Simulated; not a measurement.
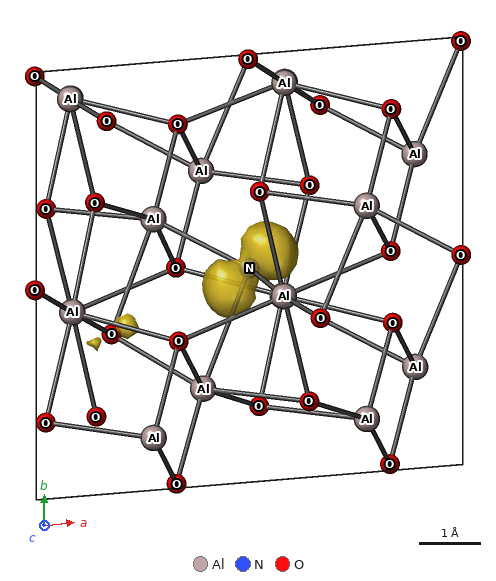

*N on an oxygen site in Al2O3 (40-site supercell, relaxed). Spin density (up less down): yellow surfaces at +0.2, none at −0.2 e/Å³, in the supercell (defect at the centre) seen along the c axis.*

Host space group R-3; k mesh 3×3×3, Gaussian smearing of 0.05 eV; spin-polarised. The host cell comes from a database of computed structures, not from a measurement. Periodic copies of the defect are only 7.1 Å apart, so its states may overlap. The defect started at one place with small seeded moments; other sites and spin states weren't tried.

Computed with an electronic-structure code, DFT PBE, scalar-relativistic, plane waves, PAW.

In a PAW calculation such maps are meaningful between the atoms, not at the nuclei.

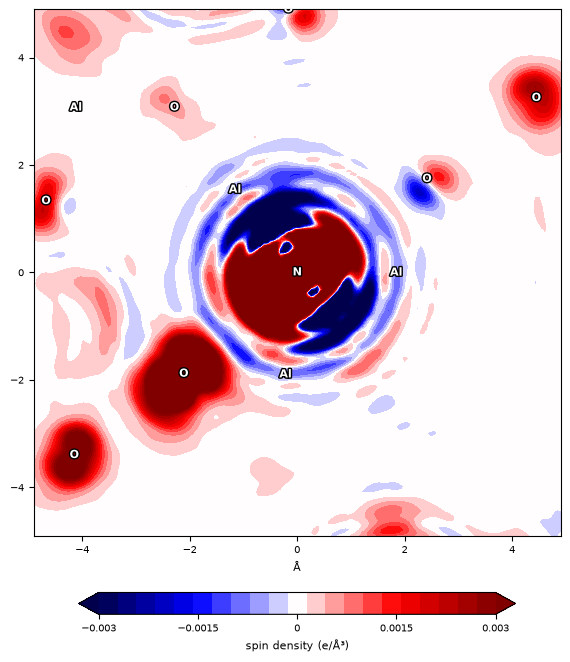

Second picture: a map on a plane through the defect site (centre) and two of its neighbours; periodic copies of the defect may show near the edges.

### What does the spin density show?

The supercell carries 1.0 μB. The unpaired spin is localised: over 95 % of it stands above the even share that like atoms far from the site hold, and about 75 % lies on the five atoms within 2.2 Å of the site, out of 40. The largest shares are on the N atom at the site (75 %) and one O atom 2.6 Å from the site (10 %). Shares are sums over atomic cells sized by the Bader volumes, so neighbours' cells catch the tails of the central atom's orbitals, and their own moments can be near zero or opposite.

Run times: 3 timed runs behind this (inputs of 40 atoms) needed 6 s to 4.1 min of wall time each, on 4 threads of Arm Neoverse V2. Launch command: `dft run input.yaml --threads 4 --pin off --max-ram 10240MiB --backend cpu --events-out ev --progress --plain --runs-dir out`. The machines were shared with other jobs. The program was a development build.
